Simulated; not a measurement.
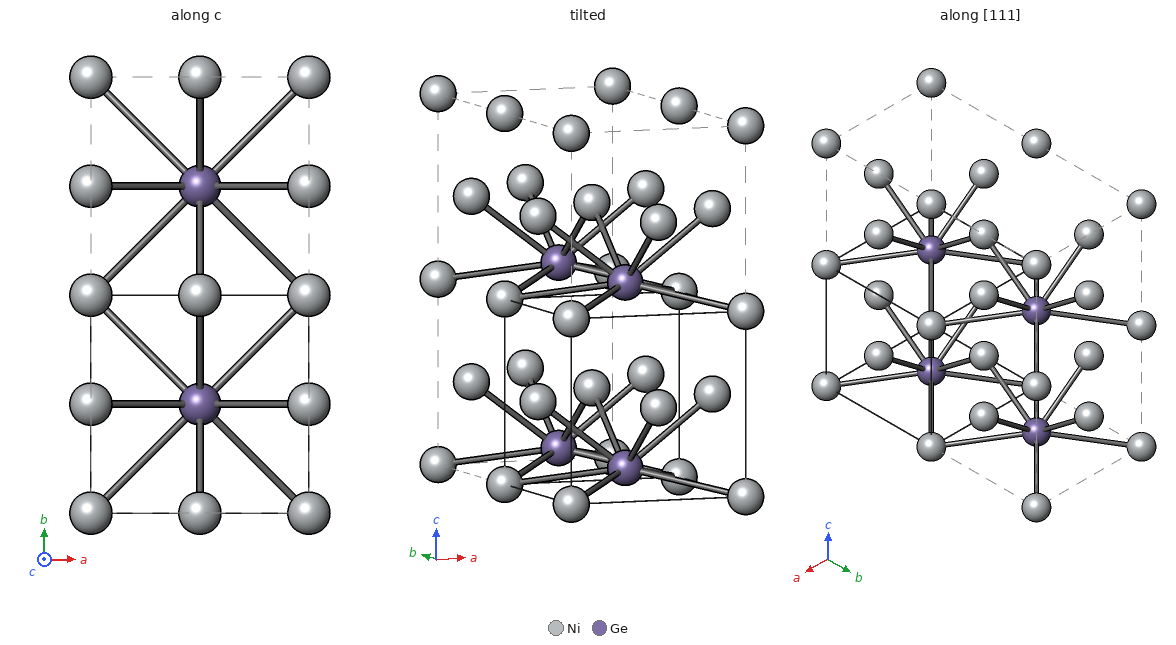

The image is a ball-and-stick drawing of a crystal, viewed along the c axis, slightly off an axis and along [111]. The structure is repeated 1×2×2 times; solid lines mark one conventional unit cell. Cell: a = 3.578 Å, b = 3.578 Å, c = 3.578 Å, α = 90.00°, β = 90.00°, γ = 90.00°.

Characterise what is shown.

It has the composition Ni3Ge. The symmetry is that of P4mm (No. 99), on a primitive tetragonal lattice. The cell comprises 1 formula unit: 3 Ni, 1 Ge.

The model was built from a structure listed in the Materials Project. The cell was then strained or its atoms displaced on purpose. A calculation with the program used it as input.

At this level of theory the cell isn't at rest (compressed, at 10 GPa and force components up to 3.4 eV/Å), so its distances can differ from those at equilibrium, the more so the softer the solid.

Timing: the PBE single point behind this (4 atoms in its input) took 19 s (wall time) on one thread of Intel Xeon 6975P-C (Granite Rapids), with a peak memory of 0.65 GiB. The host was shared with other jobs. The program was a development build.
